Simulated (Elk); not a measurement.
## Run report: Eu, single-point calculation

The run: single-point calculation of Eu (1 atom in the cell). Method and program: DFT, PBEsol, all-electron APW+lo, Dirac cores, scalar-relativistic bands (Elk 11.2.3 (patched build)).

The structure derives from a Materials Project entry. It belongs to a series of runs on one base structure; here: spiral at q = 0, Elk.

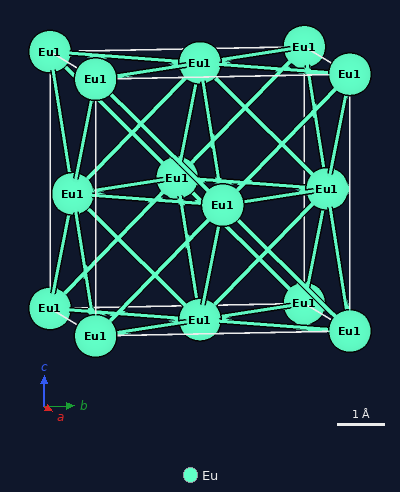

The structure as given in the input (ball-and-stick view of the cell 4 times as large as that of the calculation, set on its symmetry axes, seen slightly off an axis; atoms are numbered from 1 in the order of the input). An atom can appear more than once, as a periodic image. Near neighbours in the periodic cell (some may lie outside the picture): Eu has 12 Eu at 3.94 Å.

The input (elk.in)
```
tasks
  0

xctype
  22

rgkmax
  7.5

gmaxvr
  14.0

lmaxapw
  9

lmaxo
  7

lmaxi
  2

nrmtscf
  1.5

nempty
  14

epspot
  1e-05

epsengy
  1e-06

maxscl
  160

lradstp
  4

swidth
  0.0029399

reducebf
  0.5

spinpol
  .true.

spinsprl
  .true.

sppath
  './'

avec
  0.00000000000 5.27101816543 5.27101816543
  5.27101816543 0.00000000000 5.27101816543
  5.27101816543 5.27101816543 0.00000000000

atoms
  1
  'Eu.in'
  1
  0.000000000000 0.000000000000 0.000000000000   -0.50000 0.00000 0.00000

ngridk
  10 10 10

vqlss
  0.00000000 0.00000000 0.00000000
```

Species file Eu.in
```
 'Eu'                                       : spsymb
 'europium'                                 : spname
  -63.0000                                  : spzn
   277013.4259                              : spmass
  0.251976E-06    2.8000    52.2803    700    : rminsp, rmt, rmaxsp, nrmt
  20                                        : nstsp
   1   0   1   2.00000  T                   : nsp, lsp, ksp, occsp, spcore
   2   0   1   2.00000  T
   2   1   1   2.00000  T
   2   1   2   4.00000  T
   3   0   1   2.00000  T
   3   1   1   2.00000  T
   3   1   2   4.00000  T
   3   2   2   4.00000  T
   3   2   3   6.00000  T
   4   0   1   2.00000  T
   4   1   1   2.00000  T
   4   1   2   4.00000  T
   4   2   2   4.00000  T
   4   2   3   6.00000  T
   4   3   3   3.00000  F
   4   3   4   4.00000  F
   5   0   1   2.00000  F
   5   1   1   2.00000  F
   5   1   2   4.00000  F
   6   0   1   2.00000  F
   1                                        : apword
    0.1500   0  F                           : apwe0, apwdm, apwve
   0                                        : nlx
   7                                        : nlorb
   0   2                                    : lorbl, lorbord
    0.1500   0  F                           : lorbe0, lorbdm, lorbve
    0.1500   1  F
   1   2                                    : lorbl, lorbord
    0.1500   0  F                           : lorbe0, lorbdm, lorbve
    0.1500   1  F
   2   2                                    : lorbl, lorbord
    0.1500   0  F                           : lorbe0, lorbdm, lorbve
    0.1500   1  F
   3   2                                    : lorbl, lorbord
    0.1500   0  F                           : lorbe0, lorbdm, lorbve
    0.1500   1  F
   3   2                                    : lorbl, lorbord
    0.1500   0  F                           : lorbe0, lorbdm, lorbve
   -0.0972   0  T
   0   2                                    : lorbl, lorbord
    0.1500   0  F                           : lorbe0, lorbdm, lorbve
   -1.6436   0  T
   1   2                                    : lorbl, lorbord
    0.1500   0  F                           : lorbe0, lorbdm, lorbve
   -0.8355   0  T
```

Run on 2 threads of Intel Xeon (Granite Rapids), 32 GiB of memory available, shared host.

Command:
```bash
OMP_NUM_THREADS=2 elk
```

Standard output
```
┌─────────────────────────────────┐
│ Elk code version 11.2.3 started │
└─────────────────────────────────┘

Info(readinput): the functional depends on the density's gradient
 twice the muffin-tin radial points are taken where nrmtscf is not given

┌──────────────────┐
│ Current task : 0 │
└──────────────────┘

┌──────────────────┐
│ Elk code stopped │
└──────────────────┘
```

INFO.OUT (set-up, first and last loops)
```
┌─────────────────────────┐
│ Elk code version 11.2.3 │
└─────────────────────────┘

All units are atomic (Hartree, Bohr, etc.)

┌─────────────────────────────────────────────────┐
│ Ground-state run starting from atomic densities │
└─────────────────────────────────────────────────┘

Lattice vectors :
   0.000000000       5.271018165       5.271018165
   5.271018165       0.000000000       5.271018165
   5.271018165       5.271018165       0.000000000

Reciprocal lattice vectors :
 -0.5960124885      0.5960124885      0.5960124885
  0.5960124885     -0.5960124885      0.5960124885
  0.5960124885      0.5960124885     -0.5960124885

Unit cell volume      :    292.8960632
Brillouin zone volume :   0.8468881784

Muffin-tin inner radius fraction :   0.1000000000E-01

Nuclei treated as point charges

Species : 1 (Eu)
 parameters loaded from : Eu.in
 name : europium
 nuclear charge    :   -63.00000000
 electronic charge :    63.00000000
 atomic mass :    277013.4259
 muffin-tin radius :    2.800000000
 number of radial points in muffin-tin :   1049
 inner part over the whole radius :   0.9722858742E-02
 number on inner part of muffin-tin    :    757
 approximate nuclear radius :   0.9548609764E-04
 number of mesh points to nuclear radius :    401
 atomic positions (lattice), magnetic fields (Cartesian) :
  1 :   0.00000000  0.00000000  0.00000000   -0.50000000  0.00000000  0.00000000

Total number of atoms per unit cell :    1
Total muffin-tin volume :    91.95232258
 ratio of muffin-tin to unit cell volume :   0.3139418180

Spin treatment :
 spin-polarised
 global magnetic field (Cartesian) :    0.000000000       0.000000000       0.000000000
 non-collinear magnetisation
 spin-spiral state assumed
  q-vector (lattice)   :    0.000000000       0.000000000       0.000000000
  q-vector (Cartesian) :    0.000000000       0.000000000       0.000000000
  q-vector length      :    0.000000000

Number of Bravais lattice symmetries :   48
Number of crystal symmetries         :   48
Crystal has inversion symmetry
Real symmetric eigensolver will be used

k-point grid :     10    10    10
k-point offset :    0.000000000       0.000000000       0.000000000
k-point set is reduced with full crystal symmetry group
Total number of k-points :       47

Muffin-tin radius times maximum |G+k| :    7.500000000
 using average radius
Maximum |G+k| for APW functions       :    2.678571429
Maximum (1/2)|G+k|²                   :    3.587372449
Maximum |G| for potential and density :    14.00000000
Constant for pseudocharge density :   10
 order of it for each species :   17
 order of it for pair densities of each species (exact exchange by exxq0 0: 18) :   11
Radial integration step length :    4

G-vector grid sizes :     35    35    35
Number of G-vectors :    13539

Maximum angular momentum used for
 APW functions            :    9
 outer part of muffin-tin :    7
 inner part of muffin-tin :    2

Total nuclear charge    :   -63.00000000
Total core charge       :    46.00000000
Total valence charge    :    17.00000000
Total excess charge     :    0.000000000
Total electronic charge :    63.00000000

Effective Wigner radius, rₛ :    1.035368128

Number of empty states         :     14
Total number of valence states :     46
Total number of core states    :     46

Third-order local-orbitals added for an l without core states : T
Total number of local-orbitals :     34

Exchange-correlation functional :     22     0     0
 PBEsol, Phys. Rev. Lett. 100, 136406 (2008)
 gradient requirement :    1
 generalised gradient approximation (GGA)

Smearing type :    3
 Fermi-Dirac
Smearing width :   0.2939900000E-02
Effective electronic temperature (K) :    928.3469954

Mixing type :    3
 Broyden mixing, J. Phys. A: Math. Gen. 17, L317 (1984)

Kohn-Sham potential initialised from atomic data

┌──────────────────────────────┐
│ Self-consistent loop started │
└──────────────────────────────┘

┌─────────────────┐
│ Loop number : 1 │
└─────────────────┘

Energies :
 Fermi                       :     0.12369580592440
 sum of occupied eigenvalues :     -6684.1444337850
 electron kinetic            :      11771.553887992
 core electron kinetic       :      11609.652955668
 Coulomb                     :     -22381.609029494
 Coulomb potential           :     -18202.603762617
 nuclear-nuclear             :     -863.08361122212
 electron-nuclear            :     -24848.004164841
 Hartree                     :      3329.4787465689
 Madelung                    :     -13280.307148186
 xc potential                :     -252.66682785105
 xc effective B-field        :    -0.40458612964920
 external B-field            :      0.0000000000000
 exchange                    :     -233.92100412148
 correlation                 :     -3.9832408762081
 electron entropic           :    -0.82635864142197E-02
 total energy                :     -10847.967650086
 (external B-field energy excluded from total)

Charges :
 core                        :    46.00000000
 valence                     :    17.00000000
 interstitial                :    2.787154172
 muffin-tins (core leakage)
  species : 1 (Eu)
   atom 1                    :    60.21284583     (  0.1867610415E-04)
 total in muffin-tins        :    60.21284583
 total calculated charge     :    63.00000700
 total charge                :    63.00000000
 error                       :   0.6996529820E-05

Moments :
 interstitial                :   0.3980124041      0.3478101886E-09 -0.9027348638E-09
 muffin-tins
  species : 1 (Eu)
   atom 1                    :    5.717373719      0.2959525473E-08 -0.2860602959E-09
 total in muffin-tins        :    5.717373719      0.2959525473E-08 -0.2860602959E-09
 total moment                :    6.115386123      0.3307335662E-08 -0.1188795160E-08

┌─────────────────┐
│ Loop number : 2 │
└─────────────────┘

Energies :
 Fermi                       :     0.11839161897932
 sum of occupied eigenvalues :     -6684.6777248280
 electron kinetic            :      11775.491266100
 core electron kinetic       :      11608.543426770
 Coulomb                     :     -22386.815185385
 Coulomb potential           :     -18193.453839044
 nuclear-nuclear             :     -863.08361122212
 electron-nuclear            :     -24867.566758508
 Hartree                     :      3343.8351843446
 Madelung                    :     -13290.088265863
 xc potential                :     -266.26227420540
 xc effective B-field        :    -0.44744928897294
 external B-field            :      0.0000000000000
 exchange                    :     -234.34558530733
 correlation                 :     -3.9875936012743
 electron entropic           :    -0.71844375340423E-02
 total energy                :     -10849.664282632
 (external B-field energy excluded from total)

Charges :
 core                        :    46.00000000
 valence                     :    17.00000000
 interstitial                :    2.591846753
 muffin-tins (core leakage)
  species : 1 (Eu)
   atom 1                    :    60.40815325     (  0.1846959027E-04)
 total in muffin-tins        :    60.40815325
 total calculated charge     :    63.00000605
 total charge                :    63.00000000
 error                       :   0.6049666588E-05

Moments :
 interstitial                :   0.4194917568      0.4095366750E-06 -0.1020631495E-06
 muffin-tins
  species : 1 (Eu)
   atom 1                    :    6.015182825      0.2964444152E-06 -0.4382850154E-07
 total in muffin-tins        :    6.015182825      0.2964444152E-06 -0.4382850154E-07
 total moment                :    6.434674582      0.7059810902E-06 -0.1458916510E-06

RMS change in Kohn-Sham potential (target) :    2.197899810     (  0.1000000000E-04)
Absolute change in total energy (target)   :    1.696632545     (  0.1000000000E-05)

[... loops left out ...]

┌──────────────────┐
│ Loop number : 24 │
└──────────────────┘

Energies :
 Fermi                       :     0.16260810649046
 sum of occupied eigenvalues :     -6682.9590685271
 electron kinetic            :      11795.285090671
 core electron kinetic       :      11610.704622443
 Coulomb                     :     -22404.213153050
 Coulomb potential           :     -18162.638690251
 nuclear-nuclear             :     -863.08361122212
 electron-nuclear            :     -24933.188660326
 Hartree                     :      3392.0591184983
 Madelung                    :     -13322.893807925
 xc potential                :     -315.00006789386
 xc effective B-field        :    -0.60540143608555
 external B-field            :      0.0000000000000
 exchange                    :     -235.79224042199
 correlation                 :     -4.0017791388905
 electron entropic           :    -0.11742238507249E-02
 total energy                :     -10848.723256164
 (external B-field energy excluded from total)

Charges :
 core                        :    46.00000000
 valence                     :    17.00000000
 interstitial                :    1.948229932
 muffin-tins (core leakage)
  species : 1 (Eu)
   atom 1                    :    61.05177007     (  0.1744336730E-04)
 total in muffin-tins        :    61.05177007
 total calculated charge     :    62.99999170
 total charge                :    63.00000000
 error                       :   0.8304614965E-05

Moments :
 interstitial                :   0.5507270948      0.1467657543E-04 -0.4849920695E-05
 muffin-tins
  species : 1 (Eu)
   atom 1                    :    7.003992341      0.4682708309E-04 -0.3120261386E-05
 total in muffin-tins        :    7.003992341      0.4682708309E-04 -0.3120261386E-05
 total moment                :    7.554719436      0.6150365853E-04 -0.7970182081E-05

RMS change in Kohn-Sham potential (target) :   0.9458319956E-08 (  0.1000000000E-04)
Absolute change in total energy (target)   :   0.4346147762E-06 (  0.1000000000E-05)

Convergence targets achieved

┌──────────────────┐
│ Loop number : 25 │
└──────────────────┘

Energies :
 Fermi                       :     0.16260810796280
 sum of occupied eigenvalues :     -6682.9590683911
 electron kinetic            :      11795.285090623
 core electron kinetic       :      11610.704622641
 Coulomb                     :     -22404.213152856
 Coulomb potential           :     -18162.638690684
 nuclear-nuclear             :     -863.08361122212
 electron-nuclear            :     -24933.188659504
 Hartree                     :      3392.0591178700
 Madelung                    :     -13322.893807515
 xc potential                :     -315.00006726820
 xc effective B-field        :    -0.60540143922987
 external B-field            :      0.0000000000000
 exchange                    :     -235.79224040658
 correlation                 :     -4.0017791376583
 electron entropic           :    -0.11742238109222E-02
 total energy                :     -10848.723256002
 (external B-field energy excluded from total)

Charges :
 core                        :    46.00000000
 valence                     :    17.00000000
 interstitial                :    1.948229935
 muffin-tins (core leakage)
  species : 1 (Eu)
   atom 1                    :    61.05177007     (  0.1744336668E-04)
 total in muffin-tins        :    61.05177007
 total calculated charge     :    62.99999170
 total charge                :    63.00000000
 error                       :   0.8304617971E-05

Moments :
 interstitial                :   0.5507271914      0.1475177305E-04 -0.4848394409E-05
 muffin-tins
  species : 1 (Eu)
   atom 1                    :    7.003992376      0.4777386175E-04 -0.3118358415E-05
 total in muffin-tins        :    7.003992376      0.4777386175E-04 -0.3118358415E-05
 total moment                :    7.554719567      0.6252563480E-04 -0.7966752824E-05

┌──────────────────────────────┐
│ Self-consistent loop stopped │
└──────────────────────────────┘

Wrote STATE.OUT
```

File LINENGY.OUT
```
Species : 1 (Eu), atom : 1
 APW functions :
  l = 0, energy derivative = 0 :   0.1500000000
  l = 1, energy derivative = 0 :   0.1500000000
  l = 2, energy derivative = 0 :   0.1500000000
  l = 3, energy derivative = 0 :   0.1500000000
  l = 4, energy derivative = 0 :   0.1500000000
  l = 5, energy derivative = 0 :   0.1500000000
  l = 6, energy derivative = 0 :   0.1500000000
  l = 7, energy derivative = 0 :   0.1500000000
  l = 8, energy derivative = 0 :   0.1500000000
  l = 9, energy derivative = 0 :   0.1500000000
 local-orbital functions :
  l.o. = 1, l = 0, energy derivative = 0 :   0.1500000000
  l.o. = 1, l = 0, energy derivative = 1 :   0.1500000000
  l.o. = 2, l = 1, energy derivative = 0 :   0.1500000000
  l.o. = 2, l = 1, energy derivative = 1 :   0.1500000000
  l.o. = 3, l = 2, energy derivative = 0 :   0.1500000000
  l.o. = 3, l = 2, energy derivative = 1 :   0.1500000000
  l.o. = 4, l = 3, energy derivative = 0 :   0.1500000000
  l.o. = 4, l = 3, energy derivative = 1 :   0.1500000000
  l.o. = 5, l = 3, energy derivative = 0 :   0.1500000000
  l.o. = 5, l = 3, energy derivative = 0 :   0.2309832621
  l.o. = 6, l = 0, energy derivative = 0 :   0.1500000000
  l.o. = 6, l = 0, energy derivative = 0 :   -1.302049823
  l.o. = 7, l = 1, energy derivative = 0 :   0.1500000000
  l.o. = 7, l = 1, energy derivative = 0 :  -0.5202051841
  l.o. = 8, l = 3, energy derivative = 0 :   0.1500000000
  l.o. = 8, l = 3, energy derivative = 1 :   0.1500000000
  l.o. = 8, l = 3, energy derivative = 2 :   0.1500000000
```

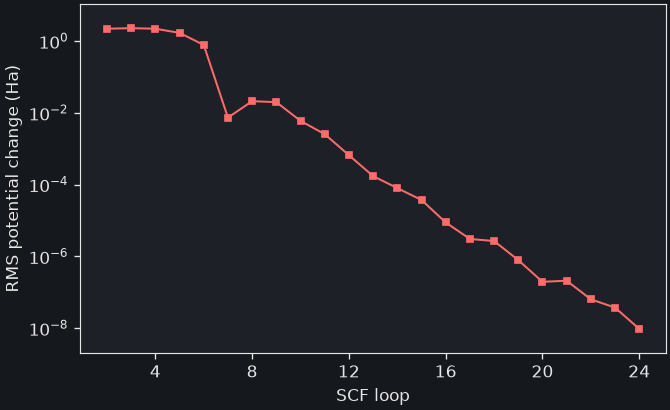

Convergence of the self-consistent field: RMS potential change against the SCF loop. The residual comes down, with one marked jump up, by a factor of about 3, at step 8.

Summary

```json
{"quantity": "outcome", "value": "converged"}
{"quantity": "space group (tolerance 0.01 Å)", "value": "Fm-3m (225)"}
{"quantity": "total energy", "value": "−10848.723256 hartree"}
{"quantity": "Fermi energy", "value": "0.162608 hartree"}
{"quantity": "wall time", "value": "22 s (CPU time 41 s)"}
{"quantity": "peak memory", "value": "0.09 GiB"}
```

Notes

The electronic state found may not be the lowest one.
